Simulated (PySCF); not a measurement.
# A series of single points on SiC

System: SiC (F-43m, 2 atoms in the cell).
Method: Kohn-Sham DFT of a periodic cell in Gaussian orbitals, PBEsol, DZVP-MOLOPT-SR/GTH-PBE, no spin polarisation (PySCF 2.14.0).

The 7 runs differ only in the geometry, by an even scaling of the cell at fixed fractional positions. The structure derives from an entry of the Crystallography Open Database.

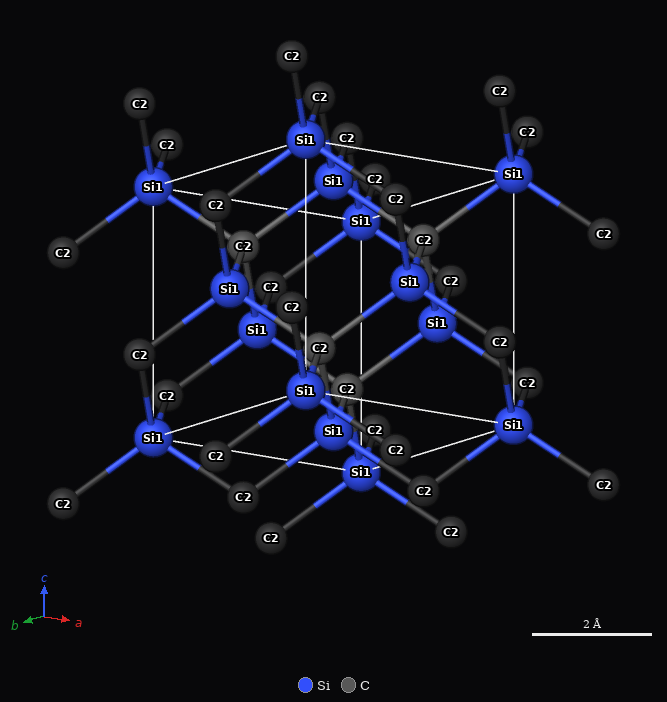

Figure 1. The structure of run 4 (ball-and-stick view of the cell 4 times as large as that of the calculation, set on its symmetry axes, seen at an oblique angle; neighbours outside the cell are drawn fainter; atoms are numbered from 1 in the order of the input). An atom can appear more than once, as a periodic image.

### The input of run 4
```python
import json
import numpy as np
from pyscf.pbc import gto, scf, dft, df

cell = gto.Cell()
cell.basis = 'DZVP-MOLOPT-SR-GTH-q4'
cell.pseudo = 'GTH-PBE-q4'
cell.fromfile('SiC.cif')
cell.ke_cutoff = 168  # hartree
cell.exp_to_discard = 0.02
cell.precision = 1e-08
cell.space_group_symmetry = True
cell.symmorphic = False
cell.max_memory = 5880  # MB
cell.verbose = 4
cell.build()

res = {}
kpts = cell.make_kpts([3, 3, 3], space_group_symmetry=True, time_reversal_symmetry=True)
cell.space_group_symmetry = False  # the mesh holds the operations; no search on the supercells of the integral code
mf = dft.KRKS(cell, kpts, xc='pbesol')
mf = mf.multigrid_numint()
mf = mf.smearing(sigma=0.00183747, method='fermi')  # hartree
mf.conv_tol = 1e-07
mf.max_cycle = 60

mf.kernel()
res.update(converged=bool(mf.converged), e_tot=mf.e_tot, nelec=cell.nelectron, nao=cell.nao, mesh=list(map(int, cell.mesh)), a=cell.lattice_vectors().tolist(), coords=cell.atom_coords().tolist(),
           mo_energy=[np.real(x).tolist() for x in mf.mo_energy], mo_occ=[np.real(x).tolist() for x in mf.mo_occ])
res.update(e_free=mf.e_free, e_zero=mf.e_zero)
res.update(kpts=kpts.kpts_scaled_ibz.tolist(), weights=kpts.weights_ibz.tolist())
res['parts'] = {k: float(np.real(v)) for k, v in mf.scf_summary.items() if np.isscalar(v)}
json.dump(res, open('results.json', 'w'))
if not mf.converged:
    raise SystemExit('SCF not converged')

print('levels (eV)')
for i, kp in enumerate(res['kpts'][:40]):
    print('k %7.4f %7.4f %7.4f  ' % tuple(kp), ' '.join('%.3f' % (x * 27.211386) for x in res['mo_energy'][i][:9]))

mf = mf.to_khf()  # unfold to the whole mesh
kpts = mf.kpts
# Mulliken populations
dm, s = np.asarray(mf.make_rdm1()), np.asarray(mf.get_ovlp())
sites = cell.aoslice_by_atom()[:, 2:]
tot = np.einsum('kij,kji->i', dm, s).real / len(kpts)
res['mulliken'] = [cell.atom_charge(i) - tot[a0:a1].sum() for i, (a0, a1) in enumerate(sites)]
print('Mulliken charges', np.round(res['mulliken'], 5))
res['done'] = True
json.dump(res, open('results.json', 'w'))
```

### File SiC.cif of run 4
```
data_SiC
_cell_length_a 3.08157135
_cell_length_b 3.08157135
_cell_length_c 3.08157135
_cell_angle_alpha 60.00000000
_cell_angle_beta 60.00000000
_cell_angle_gamma 60.00000000
_space_group_name_H-M_alt 'P1'
_space_group_name_Hall 'P 1'
_space_group_IT_number 1
loop_
_space_group_symop_operation_xyz
'x,y,z'
loop_
_atom_site_label
_atom_site_type_symbol
_atom_site_symmetry_multiplicity
_atom_site_Wyckoff_symbol
_atom_site_fract_x
_atom_site_fract_y
_atom_site_fract_z
_atom_site_occupancy
Si1 Si 1 a 0.0000000000 0.0000000000 0.0000000000 1
C1 C 1 a 0.7500000000 0.7500000000 0.7500000000 1
```

Command:
```bash
OMP_NUM_THREADS=4 python -u run.py > log
```

Lattice vectors (Å) and fractional positions of run 4:
```
   0.000000    2.179000    2.179000
   2.179000    0.000000    2.179000
   2.179000    2.179000    0.000000
Si  0.000000  0.000000  0.000000
C   0.750000  0.750000  0.750000
```

Run 3 has the same physical settings and fractional positions; its lattice vectors (Å) are:
```
   0.000000    2.164375    2.164375
   2.164375    0.000000    2.164375
   2.164375    2.164375    0.000000
```

### Results, with one run withheld

| run | volume per atom (Å³) | free energy per atom, from the lowest run given (meV) | gap on the mesh (eV) |
| --- | --- | --- | --- |
| 1 | 9.725 | 41.60 | 2.52 |
| 2 | 9.932 | 21.14 | 2.50 |
| 3 | 10.139 | ? | ? |
| 4 | 10.346 | 0.95 | 2.47 |
| 5 | 10.553 | 0.00 | 2.46 |
| 6 | 10.760 | 4.40 | 2.44 |
| 7 | 10.967 | 13.69 | 2.43 |

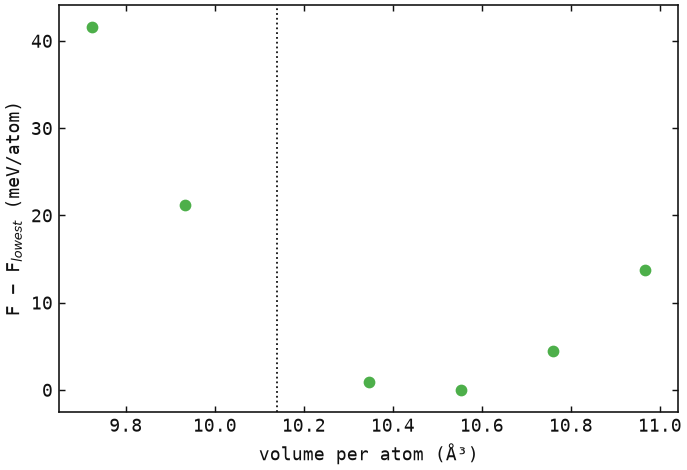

Figure 2. Free energy per atom of the runs given; the dotted line marks run 3.

Estimate the energy of run 3 from the others.

A cubic polynomial in V^(−2/3) (the Birch–Murnaghan form), fitted to the 6 runs given, misses them by under 0.01 meV per atom. With x = V^(−2/3) − 0.21036 Å⁻², it reads F = 0.63379 + 1172.2 x + 3.6524e+05 x² − 1.9772e+05 x³ (meV per atom). At run 3 it gives 7.81 meV per atom, and the run itself gives 7.81. The fit has its minimum at 10.484 Å³ per atom, where V d²F/dV² gives 217 GPa: the bulk modulus at this level, since symmetry fixes the shape and the positions. The gap on the mesh goes, without turning, from 2.52 eV in run 1 to 2.43 eV in run 7; run 3 has 2.49 eV. These are gaps of this functional on this mesh, which can miss the band edges; they aren't the measured gap.

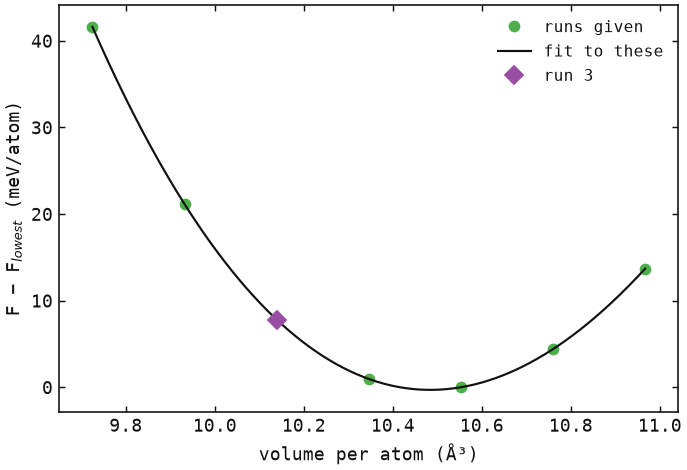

Figure 3. The fit and the withheld run.

### Output (run 3)
```
Discarded 0 diffused primitive functions, 0 contracted functions
time reversal: True
k-points in IBZ                         weights
  0:  0.000000,  0.000000,  0.000000    1/27
  1:  0.666667,  0.666667,  0.000000    6/27
  2:  0.666667,  0.666667,  0.333333    12/27
  3:  0.666667,  0.666667,  0.666667    8/27

******** <class 'pyscf.pbc.scf.smearing.SmearingKsymAdaptedKRKS'> ********
method = SmearingKsymAdaptedKRKS
initial guess = minao
damping factor = 0
level_shift factor = 0
DIIS = <class 'pyscf.scf.diis.CDIIS'>
diis_start_cycle = 1
diis_space = 8
diis_damp = 0
SCF conv_tol = 1e-07
SCF conv_tol_grad = None
SCF max_cycles = 60
direct_scf = True
direct_scf_tol = 1e-13

******** PBC SCF flags ********
N kpts (BZ) = 27
N kpts (IBZ) = 4
Exchange divergence treatment (exxdiv) = ewald
    madelung (= occupied orbital energy shift) = 0.18682869036142302
    Total energy shift due to Ewald probe charge = -1/2 * Nelec*madelung = -0.747314761446
DF object = <pyscf.pbc.df.fft.FFTDF object>
XC functionals = pbesol
small_rho_cutoff = 0
Uniform grid, mesh = [35 35 35]
Set gradient conv threshold to 0.000316228
nelec by numeric integration = 7.999940500570637
init E= -9.50453732987024
    sigma = 0.00183747  Optimized mu = 0.405951385686  entropy = 4.30262413381e-12
nelec by numeric integration = 7.999999999999984
    Total E(T) = -9.60332389561344  Free energy = -9.60332389561345  E0 = -9.60332389561344
cycle= 1 E= -9.60332389561344  delta_E= -0.0988  |g|= 0.17  |ddm|= 5.88
    sigma = 0.00183747  Optimized mu = 0.418924632716  entropy = 2.03884134035e-08
nelec by numeric integration = 7.999999999999978
    Total E(T) = -9.60169542677586  Free energy = -9.60169542681333  E0 = -9.60169542679459
cycle= 2 E= -9.60169542677586  delta_E= 0.00163  |g|= 0.215  |ddm|= 0.68
    sigma = 0.00183747  Optimized mu = 0.411400425576  entropy = 2.62554912196e-10
nelec by numeric integration = 7.9999999999999805
    Total E(T) = -9.60667681492617  Free energy = -9.60667681492665  E0 = -9.60667681492641
cycle= 3 E= -9.60667681492617  delta_E= -0.00498  |g|= 0.00346  |ddm|= 0.346
    sigma = 0.00183747  Optimized mu = 0.411429592651  entropy = 2.55915901464e-10
nelec by numeric integration = 7.999999999999978
    Total E(T) = -9.60667818187094  Free energy = -9.60667818187141  E0 = -9.60667818187118
cycle= 4 E= -9.60667818187094  delta_E= -1.37e-06  |g|= 0.000215  |ddm|= 0.00752
    sigma = 0.00183747  Optimized mu = 0.411397327408  entropy = 2.5441379191e-10
nelec by numeric integration = 7.9999999999999805
    Total E(T) = -9.60667818968785  Free energy = -9.60667818968832  E0 = -9.60667818968809
cycle= 5 E= -9.60667818968785  delta_E= -7.82e-09  |g|= 3.69e-06  |ddm|= 0.000669
    sigma = 0.00183747  Optimized mu = 0.411397675035  entropy = 2.54460239915e-10
nelec by numeric integration = 7.9999999999999805
    Total E(T) = -9.60667818968693  Free energy = -9.60667818968739  E0 = -9.60667818968716
Extra cycle  E= -9.60667818968693  delta_E= 9.27e-13  |g|= 4.66e-06  |ddm|= 1.36e-05
converged SCF energy = -9.60667818968693
levels (eV)
k  0.0000  0.0000  0.0000   -5.737 9.968 9.968 9.968 17.260 17.260 17.260 17.554 25.292
k  0.6667  0.6667  0.0000   -2.886 4.835 7.267 7.267 12.456 15.186 22.312 22.312 24.042
k  0.6667  0.6667  0.3333   -0.912 2.740 4.057 7.728 13.690 19.329 21.057 21.929 23.743
k  0.6667  0.6667  0.6667   -3.613 3.595 9.117 9.117 15.832 17.677 17.677 21.214 25.527
Mulliken charges [ 0.36424 -0.36424]
```

Notes: So coarse a mesh can miss the band edges, so the true gap of this method can be much smaller, or zero. The k-point mesh is coarse for a cell of this size, so the results may not be converged.

Timing: 7 timed runs behind this (inputs of 2 atoms) needed 4.2 to 4.5 min of wall time each (median 4.3 min), on 4 threads of Intel Xeon at 2.5 GHz (Skylake/Cascade Lake). The hosts were shared with other jobs, which can slow a run.
